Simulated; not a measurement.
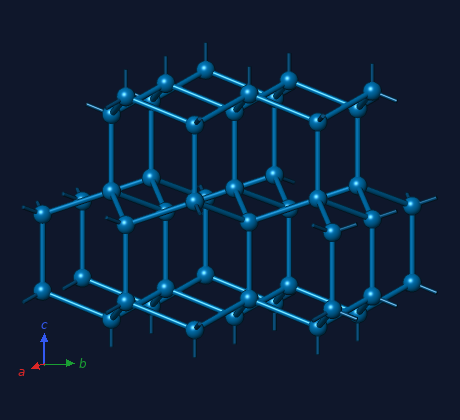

The net above was derived from one of the structures below (computed or model cells, partly hypothetical) by pruning terminal atoms and folding two-connected atoms into edges (only the bonds listed count; of a layer or chain structure one layer or chain is shown).

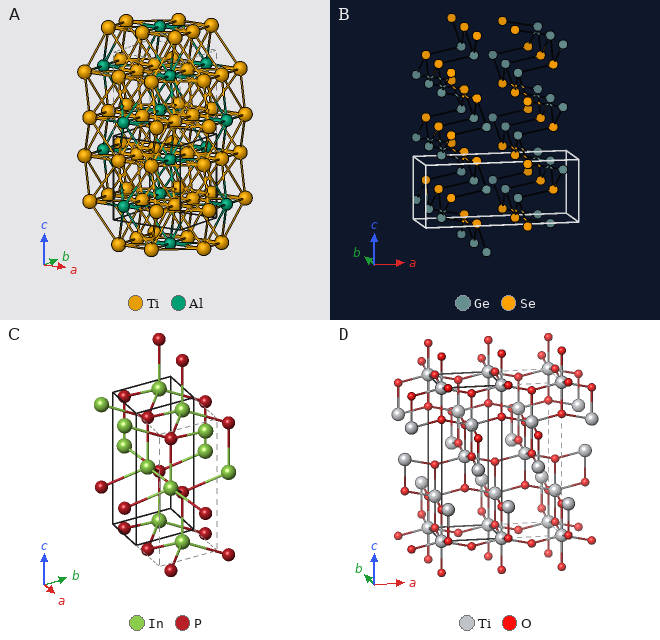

A: Ti3Al (bonds: Al–Ti below 3.2 Å and Ti–Ti below 3.3 Å)
B: GeSe (bonds: Ge–Se below 2.9 Å)
C: InP (bonds: In–P below 2.9 Å)
D: TiO2 (bonds: O–Ti below 2.3 Å)
All are geometries used in or obtained from electronic-structure calculations.

Which structure gives this net?

Answer. C, InP: a uninodal 4-connected, three-periodic net; In and P are 4-connected nodes. It is the lon net, known from lonsdaleite, wurtzite and tridymite. The others give a uninodal 12-connected, three-periodic net (A), a uninodal 3-connected, two-periodic (layers) net (B) and a binodal (3,6)-connected, three-periodic net (D).

Run times: 4 timed runs behind this (inputs of 4 to 8 atoms) took 35 s to 4.3 min of wall time each, on 1 to 4 threads of various AMD EPYC, Arm Neoverse and Intel Xeon processors. The hosts were shared, so the times are rough. The program was a development build.
